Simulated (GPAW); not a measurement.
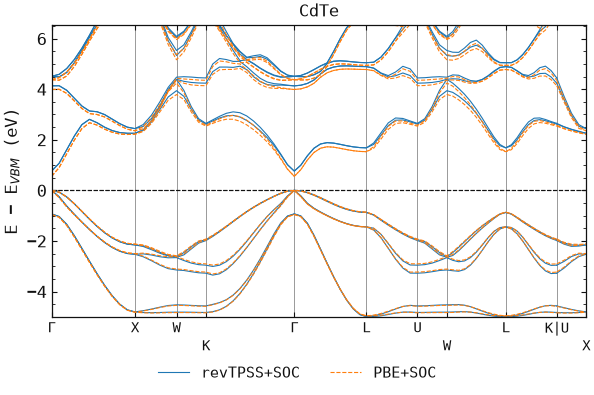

Band structures of zincblende CdTe, space group F-43m, 2 atoms in the primitive cell (cubic a = 6.410 Å), by two methods on the same cell. Each is counted from its own valence-band top.

Q: How do the methods compare?

A: revTPSS+SOC gives a gap of 0.76 eV along the path and PBE+SOC gives a gap of 0.55 eV along the path. Over the top 3 filled bands the two differ by 0.02 eV on average.

Settings. revTPSS+SOC: GPAW PAW data sets (gpaw-data 1.2.1), spin-orbit coupling, no magnetisation, 6×6×6 k mesh, 600 eV cutoff, Fermi-Dirac smearing of 0.05 eV (GPAW 26.7.0). PBE+SOC: GPAW PAW data sets (gpaw-data 1.2.1), spin-orbit coupling, no magnetisation, 5×5×5 k mesh, 600 eV cutoff, Fermi-Dirac smearing of 0.05 eV (GPAW).

The cell is at 4 GPa in PBE+SOC and 2 GPa in revTPSS+SOC. Spin-orbit coupling was added after a scalar SCF, so levels and gaps hold it while energy, forces, pressure and moments don't. This program's spin-orbit splittings come out too wide for heavy elements. LDA, GGA and most meta-GGA functionals understate gaps. revTPSS+SOC: the PAW data sets were made with another functional.

Wall-clock times with 2 atoms in the input: PBE band structure, 70 s on one thread of Arm Neoverse V1; revTPSS band structure, 2.1 min on one thread of AMD EPYC 9R45 (Zen 5). Each time covers all that its run computed. The hosts were shared with other jobs.
